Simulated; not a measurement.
**Geometry relaxation, with input and output: VN$_{2}$ (part 2 of 2)**

The same run, continued: VN$_{2}$ (I4/mcm, 6 atoms in the cell); DFT PBE, scalar-relativistic, plane waves, PAW, no spin polarisation; cutoff 420 eV, 12×12×12 k-mesh, Gaussian smearing of 0.1 eV. The structure derives from an entry of the Crystallography Open Database. It belongs to a series of runs on one base structure; here: relaxed functional: PBE.

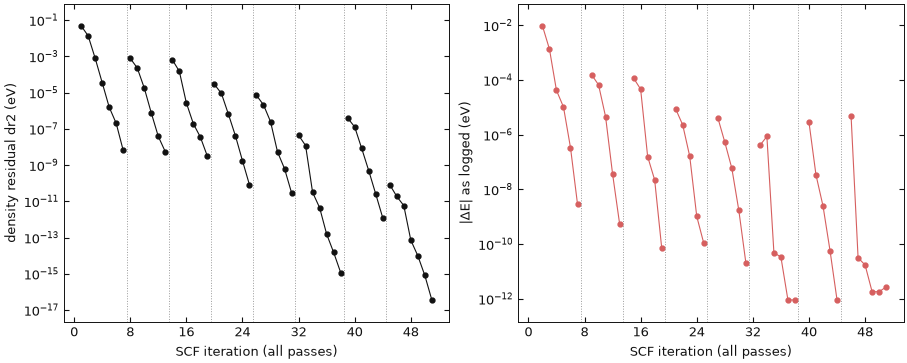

Convergence of the self-consistent field: density residual dr2 and size of the energy change against the SCF iteration. The dotted lines part the SCF passes of the relaxation: geometry steps, rejected trials and re-solves on a re-selected basis. The 8 passes take 6 to 7 iterations each, 51 in all.

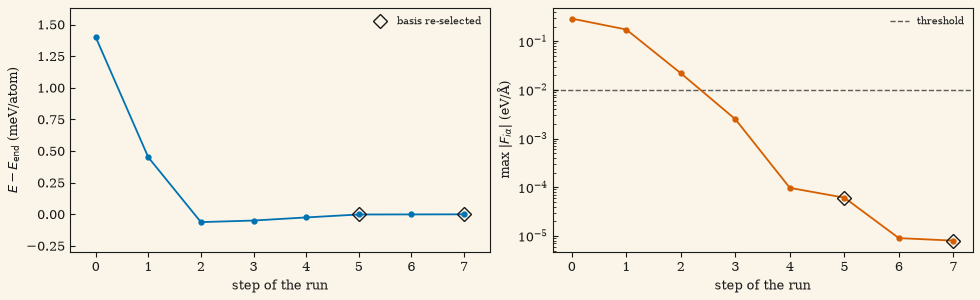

Progress of the relaxation, step by step (the first geometry is step 0 here and step 1 in the log). After 5 geometry steps the energy has fallen by 1.4 meV per atom. The largest force component goes from 0.29 to under 0.0001 eV/Å. Pressure: −0.93 GPa at the start and 0.00 GPa at the end. The largest moves relative to the cell, 0.009 Å, are those of N3, N4, N5 and N6. V stays in place. Among the contacts that change: N3–N5 1.400 → 1.383 Å, V1–V2 2.491 → 2.484 Å. The space group stays I4/mcm (No. 140). The energy change given includes the shifts at the re-selections in mid-walk, which come without any move. A last SCF at the same geometry on a re-selected plane-wave basis shifts the energy by +0.0 meV per atom. (Atoms are counted from 1 in the order of the input.)

```
basis re-selected at this cell: Δ(F+E_penalty+E_count) = +5.453e-6 eV, ΔP = -0.000 GPa vs the last step (what re-selecting the basis moved, of the pressure what is left beyond the Pulay correction that the steps carried, after the strain that the cell walked since its last selection, with what the two solves' SCF thresholds leave and, on support functions, any second-order correction that the steps lacked; it is no measure of the basis error at this ecutwfc). This SCF's stress stands 1.95e-3 GPa from its target on what of the cell is left free (relax.cell.stress_tol is 5.00e-2 GPa) and its largest allowed force component is 8.38e-6 eV/Å (relax.f_tol is 1.00e-2 eV/Å): within both
SCF converged after 7 iterations
Free energy (F): -7362.716161 eV
Harris-Foulkes:  -7362.716161 eV  (|F-HF|=1.82e-12)
Internal energy: -7362.703530 eV  (E = F + TS)
E sigma→0 (E₀):  -7362.709845 eV
Entropy (-TS):   -0.012631 eV (-2.105 meV/atom)
Fermi energy:    17.347495 eV
--- Per-component energies (eV) ---
  E_band       = -183.070993
  E_kinetic    = 1200.788703
  E_local      = -2206.369283  (includes V_loc(G=0)·N_el)
  E_nonlocal   = 87.111336
  E_hartree    = 920.931398
  E_xc         = -503.058736
  E_vxc        = -639.092580  (∫ρ·V_xc dr)
  E_paw        = -2731.526333  (= ΣΔE_a)
  E_vpaw       = -467.372796  (= ΣTr[D̂ρ^β])
  E_aug_tail   = 0.000830  (compensation charges beyond the density's cutoff)
  E_ewald      = -4130.581445
  E_smearing   = -0.012631  (= −TS)
  E_closure    = 0.000000  (closes the sum)
  Σ components = -7362.716161   (vs F -7362.716161, Δ=0.00e0)
--- Forces (eV/Å), atoms counted from 1 ---
  atom   1  V      0.00000000     0.00000000    -0.00000000
  atom   2  V     -0.00000000     0.00000000     0.00000000
  atom   3  N     -0.00000838    -0.00000838     0.00000000
  atom   4  N      0.00000838    -0.00000838     0.00000000
  atom   5  N      0.00000838     0.00000838     0.00000000
  atom   6  N     -0.00000838     0.00000838    -0.00000000
  max |Σ_I F_I| component: 9.54e-17 eV/Å
--- Stress (GPa, compression-positive) ---
       -0.001624      -0.000000      -0.000000
       -0.000000      -0.001624       0.000000
       -0.000000       0.000000       0.001952
  P = ⅓ Tr σ = -0.0004 GPa (-0.004 kbar)
--- Band table (eV; the first three rows and the last of 163) ---
  k-point 0: bands = ["-48.2431", "-48.0777", "-22.3371", "-22.0923", "-22.0923", "-22.0865", "-22.0865", "-21.4552", "-4.6012", "-1.6904", "4.2963", "4.2963", "8.6184", "8.9083", "9.0608", "10.6209", "10.6209", "13.4904", "14.1119", "14.4129", "14.6889", "14.7930", "14.7930", "18.1059", "18.3033", "18.3033", "18.6331", "19.2847", "19.5069"]
  k-point 1: bands = ["-48.2421", "-48.0786", "-22.3394", "-22.0995", "-22.0937", "-22.0854", "-22.0830", "-21.4544", "-4.5373", "-1.7630", "4.3396", "4.3964", "8.3469", "8.6384", "9.0493", "10.5868", "11.3316", "13.4088", "13.9891", "14.4229", "14.5708", "14.7592", "14.8205", "18.0158", "18.2768", "18.4184", "18.4960", "19.4138", "19.5041"]
  k-point 2: bands = ["-48.2394", "-48.0809", "-22.3458", "-22.1347", "-22.0976", "-22.0821", "-22.0577", "-21.4519", "-4.3555", "-1.9468", "4.4603", "4.5305", "7.5962", "8.6934", "9.2500", "10.4995", "12.3440", "13.2216", "13.6698", "14.0340", "14.4630", "14.8445", "14.9616", "17.9711", "18.1097", "18.3122", "18.5037", "19.5032", "19.7201"]
  k-point 162: bands = ["-48.2138", "-48.1034", "-22.4132", "-22.2429", "-22.2429", "-21.9668", "-21.9668", "-21.4296", "-3.0478", "-2.8230", "4.4125", "4.4125", "6.9618", "9.9097", "9.9097", "10.6550", "10.8719", "11.0536", "12.6620", "15.2909", "15.2909", "17.1076", "17.1481", "17.1875", "17.2996", "17.3719", "19.2091", "19.2091", "19.2942"]
--- Relaxed structure (6 steps of the walk, 6 accepted, 2 SCFs on fresh bases) ---
  F+E_penalty+E_count = -7362.71616098 eV   max|allowed force component| = 8.385e-6 eV/Å   (the final SCF, on the basis selected at the relaxed cell)
  cell:  # Å, volume = 46.0769 Å³
    - [-2.1533510154846485, 2.1533510154846485, 2.4842377429765325]
    - [2.1533510154846485, -2.1533510154846485, 2.4842377429765325]
    - [2.1533510154846485, 2.1533510154846485, -2.4842377429765325]
  atoms:
    - { symbol: V, position: [0.25000000000000006, 0.25000000000000006, -3.8726757245924795e-20] }
    - { symbol: V, position: [0.75, 0.75, -3.8726757245924783e-20] }
    - { symbol: N, position: [0.11357294700657403, 0.6135729470065739, 0.7271458940131479] }
    - { symbol: N, position: [0.6135729470065738, 0.8864270529934262, 0.5] }
    - { symbol: N, position: [0.8864270529934263, 0.3864270529934261, 0.27285410598685217] }
    - { symbol: N, position: [0.3864270529934261, 0.11357294700657393, 0.5] }
```

Trajectory as extended XYZ (Å, eV, eV/Å), 8 frames, from step=1 to step=8:
```
6
Lattice="-2.1507 2.1507 2.4914 2.1507 -2.1507 2.4914 2.1507 2.1507 -2.4914" Properties=species:S:1:pos:R:3:forces:R:3 step=1 energy=-7362.70775 pressure_GPa=-0.93
V     0.0000    0.0000    1.2457    0.0000   0.0000   0.0000
V     0.0000    0.0000    3.7370    0.0000   0.0000   0.0000
N     2.6459    0.4951    0.0000   -0.2914  -0.2914   0.0000
N     1.6556    0.4951    2.4914    0.2914  -0.2914   0.0000
N    -0.4951    1.6556    2.4914    0.2914   0.2914   0.0000
N     0.4951    1.6556    0.0000   -0.2914   0.2914   0.0000
6
Lattice="-2.1550 2.1550 2.4799 2.1550 -2.1550 2.4799 2.1550 2.1550 -2.4799" Properties=species:S:1:pos:R:3:forces:R:3 step=2 energy=-7362.71346 pressure_GPa=-0.54
V     0.0000    0.0000    1.2400    0.0000   0.0000   0.0000
V     0.0000    0.0000    3.7199    0.0000   0.0000   0.0000
N     2.6481    0.4932    0.0000   -0.1739  -0.1739   0.0000
N     1.6618    0.4932    2.4799    0.1739  -0.1739   0.0000
N    -0.4932    1.6618    2.4799    0.1739   0.1739   0.0000
N     0.4932    1.6618    0.0000   -0.1739   0.1739   0.0000
6
Lattice="-2.1528 2.1528 2.4808 2.1528 -2.1528 2.4808 2.1528 2.1528 -2.4808" Properties=species:S:1:pos:R:3:forces:R:3 step=3 energy=-7362.71653 pressure_GPa=0.52
V     0.0000    0.0000    1.2404    0.0000   0.0000   0.0000
V     0.0000    0.0000    3.7212    0.0000   0.0000   0.0000
N     2.6424    0.4896    0.0000   -0.0220  -0.0220   0.0000
N     1.6631    0.4896    2.4808    0.0220  -0.0220   0.0000
N    -0.4896    1.6631    2.4808    0.0220   0.0220   0.0000
N     0.4896    1.6631    0.0000   -0.0220   0.0220   0.0000
6
Lattice="-2.1532 2.1532 2.4829 2.1532 -2.1532 2.4829 2.1532 2.1532 -2.4829" Properties=species:S:1:pos:R:3:forces:R:3 step=4 energy=-7362.71646 pressure_GPa=0.21
V     0.0000    0.0000    1.2414    0.0000   0.0000   0.0000
V     0.0000    0.0000    3.7243    0.0000   0.0000   0.0000
N     2.6424    0.4892    0.0000   -0.0025  -0.0025   0.0000
N     1.6640    0.4892    2.4829    0.0025  -0.0025   0.0000
N    -0.4892    1.6640    2.4829    0.0025   0.0025   0.0000
N     0.4892    1.6640    0.0000   -0.0025   0.0025   0.0000
6
Lattice="-2.1535 2.1535 2.4839 2.1535 -2.1535 2.4839 2.1535 2.1535 -2.4839" Properties=species:S:1:pos:R:3:forces:R:3 step=5 energy=-7362.71631 pressure_GPa=-0.00
V     0.0000    0.0000    1.2420    0.0000   0.0000   0.0000
V     0.0000    0.0000    3.7259    0.0000   0.0000   0.0000
N     2.6426    0.4891    0.0000   -0.0001  -0.0001   0.0000
N     1.6643    0.4891    2.4839    0.0001  -0.0001   0.0000
N    -0.4891    1.6643    2.4839    0.0001   0.0001   0.0000
N     0.4891    1.6643    0.0000   -0.0001   0.0001   0.0000
6
Lattice="-2.1535 2.1535 2.4839 2.1535 -2.1535 2.4839 2.1535 2.1535 -2.4839" Properties=species:S:1:pos:R:3:forces:R:3 step=6 energy=-7362.71617 pressure_GPa=-0.01
V     0.0000    0.0000    1.2420    0.0000   0.0000   0.0000
V     0.0000    0.0000    3.7259    0.0000   0.0000   0.0000
N     2.6426    0.4891    0.0000   -0.0001  -0.0001   0.0000
N     1.6643    0.4891    2.4839    0.0001  -0.0001   0.0000
N    -0.4891    1.6643    2.4839    0.0001   0.0001   0.0000
N     0.4891    1.6643    0.0000   -0.0001   0.0001   0.0000
6
Lattice="-2.1534 2.1534 2.4842 2.1534 -2.1534 2.4842 2.1534 2.1534 -2.4842" Properties=species:S:1:pos:R:3:forces:R:3 step=7 energy=-7362.71617 pressure_GPa=-0.00
V     0.0000    0.0000    1.2421    0.0000   0.0000   0.0000
V     0.0000    0.0000    3.7264    0.0000   0.0000   0.0000
N     2.6425    0.4891    0.0000    0.0000   0.0000   0.0000
N     1.6642    0.4891    2.4842    0.0000   0.0000   0.0000
N    -0.4891    1.6642    2.4842    0.0000   0.0000   0.0000
N     0.4891    1.6642    0.0000    0.0000   0.0000   0.0000
6
Lattice="-2.1534 2.1534 2.4842 2.1534 -2.1534 2.4842 2.1534 2.1534 -2.4842" Properties=species:S:1:pos:R:3:forces:R:3 step=8 energy=-7362.71616 pressure_GPa=-0.00
V     0.0000    0.0000    1.2421    0.0000   0.0000   0.0000
V     0.0000    0.0000    3.7264    0.0000   0.0000   0.0000
N     2.6425    0.4891    0.0000    0.0000   0.0000   0.0000
N     1.6642    0.4891    2.4842    0.0000   0.0000   0.0000
N    -0.4891    1.6642    2.4842    0.0000   0.0000   0.0000
N     0.4891    1.6642    0.0000    0.0000   0.0000   0.0000
```

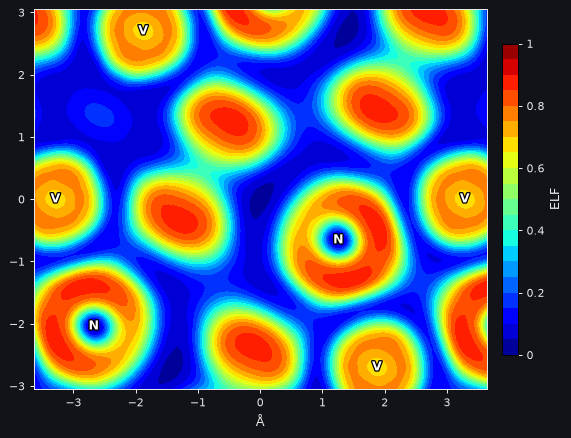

ELF on the (111) plane of the conventional cell. Atoms in the plane: V and N. V–N (2.13 Å): the ELF is about 0.30 at the midpoint (a polar contact without a shared pair, in a metal). The strong features right at V lie inside the PAW spheres (semicore, d or f shells) and say nothing about bonding. The fields are those of the smooth PAW valence density.

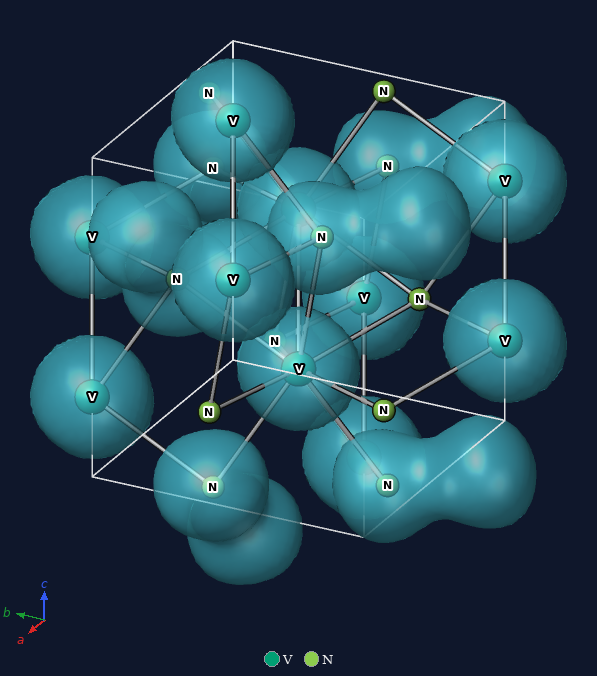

Isosurface of the valence electron density at 0.8 e/Å³ (cyan), seen at an oblique angle. Sticks mark near contacts. The outline is the cell set on symmetry axes. At this value the density breaks into separate islands; it holds about 75 % of the electrons treated as valence (semicore included). It is pinched off along the V–N (2.13 Å) and V–V (2.48 Å) contacts. On the grid the lowest density along these lines, outside the cores, is 2.3 e/Å³ (N–N, 1.38 Å), 0.52 e/Å³ (V–N, 2.13 Å) and 0.37 e/Å³ (V–V, 2.48 Å).

The run was set up as follows.

Input file:
```yaml
crystal:
  lattice:
    - [-2.15075, 2.15075, 2.49135]
    - [2.15075, -2.15075, 2.49135]
    - [2.15075, 2.15075, -2.49135]
  atoms:
    - { symbol: V, position: [0.25, 0.25, 0.0] }
    - { symbol: V, position: [0.75, 0.75, 0.0] }
    - { symbol: "N", position: [0.1151, 0.6151, 0.7302] }
    - { symbol: "N", position: [0.6151, 0.8849, 0.5] }
    - { symbol: "N", position: [0.8849, 0.3849, 0.2698] }
    - { symbol: "N", position: [0.3849, 0.1151, 0.5] }
basis:
  ecutwfc: 420
kpoints:
  mp_grid: { grid: [12, 12, 12] }
hamiltonian:
  xc: pbe
scf:
  occupations: { method: gaussian, width: 0.1 }
output:
  forces: true
  stress: true
  eigenvalues: true
  write_density: true
  write_potential: true
  elf: true
  volumetric_format: npy
relax:
  adjacent_minimum: "off"
  f_tol: 0.01
  max_steps: 60
  cell: { stress_tol: 0.05 }
```

Run as:
```bash
dft run input.yaml --threads 1 --pin off --max-ram 2560MiB --backend cpu --events-out ev --progress --plain --runs-dir out
```

Summary:

| quantity | value |
| --- | --- |
| outcome | converged |
| space group (tolerance 0.01 Å) | I4/mcm (140) |
| electrons treated | 46 |
| free energy | −7362.7162 eV |
| Fermi energy | 17.347 eV |
| gap on the k-point mesh | none (metallic) |
| pressure | 0.00 GPa |
| final volume | 46.08 Å³ |
| largest force (length of the vector) at the end | under 0.001 eV/Å |
| final cell | a = 3.930 Å, b = 3.930 Å, c = 3.930 Å, α = 113.55°, β = 113.55°, γ = 101.59° |
| hardware | 1 thread of Intel Xeon @ 2.70GHz, 189 GiB of memory available, shared host |
| wall time | 83 s |
| peak memory | 0.5 GiB |

The run has no spin polarisation, so a magnetic state may lie lower.
